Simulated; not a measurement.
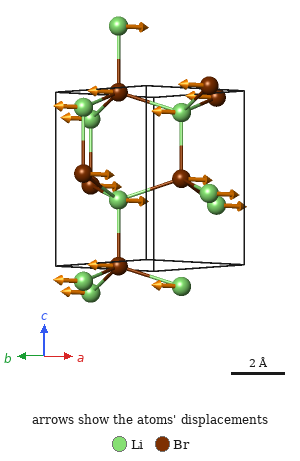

Lattice vibrations of a crystal of LiBr, space group P6₃mc (No. 186), at the zone centre. The optical levels lie at 43 (×2), 112, 280, 292 (×2), 295 (×2), 336 cm⁻¹. One mode is drawn. The orange arrows give the relative displacements of the atoms. A ball-and-stick model of the cell of the calculation, seen from a free direction.

Method: DFT PBEsol, scalar-relativistic, plane waves, PAW. Settings: plane-wave cutoff 420 eV; k-point mesh 6 × 6 × 4; occupations gaussian; smearing width 0.05 eV; no spin polarisation.

Frequencies are those without the non-analytic (LO–TO) term.

Question: Which of these frequencies is the drawn mode's?

Answer: The level at 43 cm⁻¹. This is the E₂ mode (doubly degenerate; one member of the set is drawn), the lowest optical level, Raman-active by symmetry. All motion is along a; atoms of one kind move against one another, with no net shift of any sublattice; it mainly bends the Br–Li bonds; the kinetic energy is shared as Br 93 %, Li 7 %.

Cost: the PBEsol phonon run behind this needed 14 s (wall time) on 2 threads of Arm Neoverse V1, with a peak memory of 0.4 GiB. The command was `dft run input.yaml --threads 2 --pin off --max-ram 5120MiB --backend cpu --events-out ev --progress --plain --runs-dir out`. The host was shared, so the time is rough. The program was a development build.
